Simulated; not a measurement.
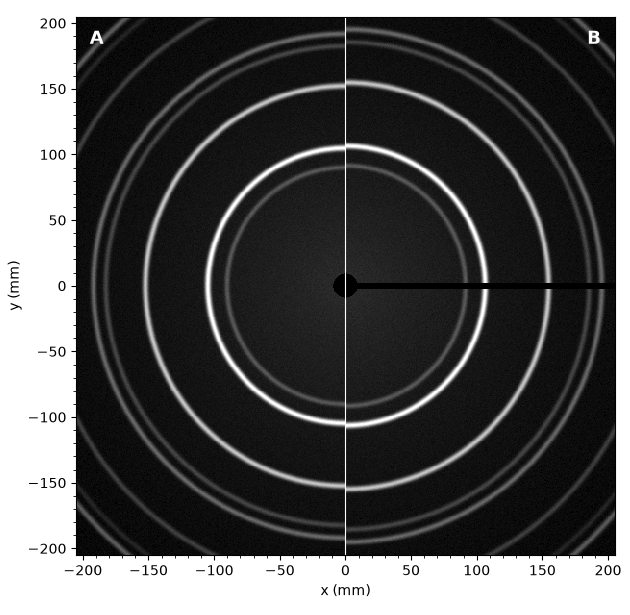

Simulated X-ray powder rings on a flat area detector normal to the beam: λ = 0.5594 Å, sample-to-detector distance 390 mm, axes in mm from the beam centre, for a fine-grained powder without texture. Kinematic intensities with B = 0.8 Å² for all atoms, without absorption; brightness goes as intensity to the power 0.5, clipped at the top, with counting noise. Reflections closer than the ring width show as one ring. The left and right halves show two different samples, each scaled to its strongest ring.

Both are MgO in Fm-3m, with cells of different size. Both are input geometries of electronic-structure calculations (not necessarily at equilibrium).

**Which half has the larger cell, and by how much?**

Half A: the volume of B is 4.3 % smaller than that of A, and a larger cell draws the rings inwards on average.
A: a = 4.275 Å, b = 4.275 Å, c = 4.275 Å, α = 90.00°, β = 90.00°, γ = 90.00°; 111 at 90.1 mm (d = 2.47 Å), 200 at 104.8 mm (d = 2.14 Å), 220 at 152.3 mm (d = 1.511 Å), 311 at 182.4 mm (d = 1.289 Å).
B: a = 4.213 Å, b = 4.213 Å, c = 4.213 Å, α = 90.00°, β = 90.00°, γ = 90.00°; 111 at 91.5 mm (d = 2.43 Å), 200 at 106.4 mm (d = 2.11 Å), 220 at 154.8 mm (d = 1.489 Å), 311 at 185.5 mm (d = 1.270 Å).

Run times: of two timed runs behind this (inputs of 2 atoms), the shorter took 0.25 s of wall time and the longer 0.87 s, on 2 threads of AMD EPYC 9R45 (Zen 5) or Arm Neoverse V2. Launch command: `dft run input.yaml --threads 2 --pin off --max-ram 5120MiB --backend cpu --events-out ev --progress --plain --runs-dir out`. The hosts were shared, so the times are rough. The program was a development build.
